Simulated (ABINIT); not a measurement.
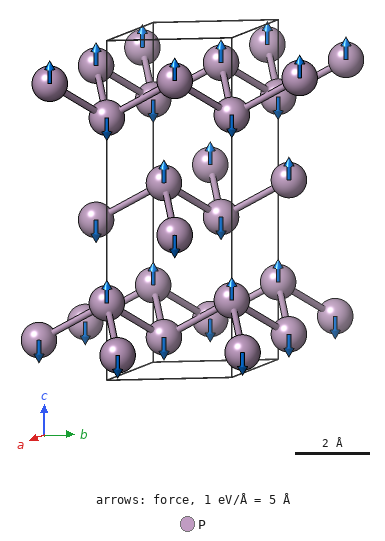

Starting geometry of a crystal of P (set up in R-3m) with the computed forces as blue arrows. The picture is a ball-and-stick view of the conventional cell (3 times the calculation's cell), seen slightly off an axis. Lengths and directions refer to the drawn axes.

The run lets cell and atoms move.

Computed with Kohn-Sham DFT of a periodic cell, LDA, PseudoDojo NC SR LDA v0.4.1 standard in ABINIT.

Input file:
```
# Pseudopotentials
pp_dirpath "./"
pseudos "P.upf"

# Structure
acell 3*1.0
rprim
     3.2611479528     1.8828246485     5.9142380806
    -3.2611479528     1.8828246485     5.9142380806
     0.0000000000    -3.7656492968     5.9142380806
ntypat 1
znucl 15
natom 2
typat 1 1
chkprim 0
chksymtnons 0
tolsym 1.0e-6
xred
   0.7729197500   0.7729197500   0.7729197500
   0.2270802500   0.2270802500   0.2270802500

# Plane-wave basis
ecut 653.073270 eV
ecutsm 0.5

# k points
kptopt 1
ngkpt 7 7 7
nshiftk 1
shiftk 0.0 0.0 0.0

# Exchange and correlation
ixc 7

# Bands and occupations
nband 9
occopt 3
tsmear 0.05 eV

# SCF cycle
nstep 80
tolvrs 1.0e-12

# Output
iomode 3
prteig 0
prtebands 0
prtwf 0
prtden 0

# Relaxation
ionmov 2
optcell 2
ntime 50
tolmxf 2.0e-5
dilatmx 1.08
```

Launched with:
```bash
abinit run.abi > log 2>&1
```

Is this structure relaxed? If not, where do the atoms go?

It isn't relaxed: the largest force vector, on P atoms, is 0.13 eV/Å. The atoms end up moving mostly along the starting forces (cosine between the two patterns 1.00). After 10 geometry steps the energy has fallen by 17.2 meV per atom. The largest force component goes from 0.13 to 0.00032 eV/Å. The pressure goes from −3.35 to 0.00 GPa. The largest moves relative to the cell, 0.042 Å, are those of P atoms. The drawn cell changes as follows: a = b 3.451 → 3.423 Å (−0.8 %), c 9.389 → 8.885 Å (−5.4 %); the volume changes by −6.9 %. The space group stays R-3m (No. 166).

Limits of the set-up: without a dispersion correction the spacing of layers or molecules that only dispersion holds together is unreliable.

Timing: the LDA cell relaxation behind this (2 atoms in its input) took 1.7 min on one thread of Intel Xeon 6975P-C (Granite Rapids). The host was shared with other jobs, which can slow a run.
